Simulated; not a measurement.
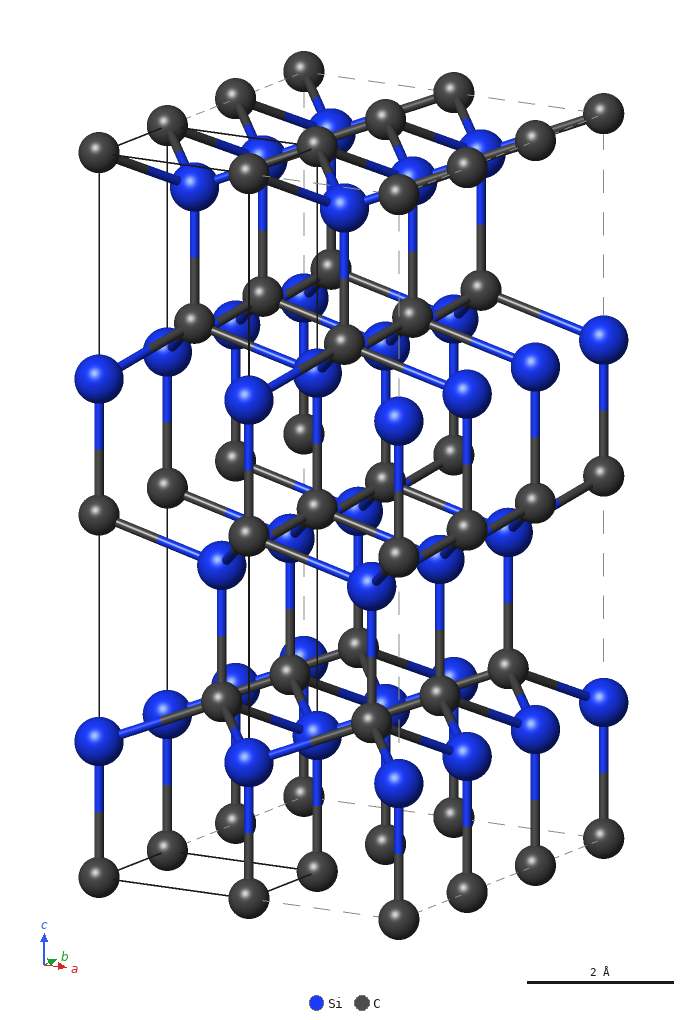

An orthographic ball-and-stick view of the structure, slightly off an axis. Shown are 2×3×1 repeats of the conventional unit cell, one of them outlined in solid lines.

SiC, space group P6_3mc (No. 186), a = 3.06 Å, b = 3.06 Å, c = 10.01 Å, α = 90.00°, β = 90.00°, γ = 120.00°.

The numbers come from an electronic-structure code, DFT LDA, scalar-relativistic, plane waves, PAW, using a kinetic-energy cutoff of 420 eV, k-points about 0.26 Å⁻¹ apart, Gaussian smearing of 0.05 eV, no spin polarisation.

Metal or not?

A semiconductor at this level, with a gap of 2.18 eV on the k-mesh (the true edges may lie between mesh points, so the gap can be somewhat smaller).

Starting structure: a structure listed in the Materials Project. It is drawn as it came out of a relaxation with DFT LDA, scalar-relativistic, plane waves, PAW.

A run of the LDA cell relaxation behind this (16 atoms in its input) took 4.6 min of wall time on 2 threads of Intel Xeon 6975P-C (Granite Rapids), with a peak memory of 1.6 GiB. The host was shared, and the program was a development build.
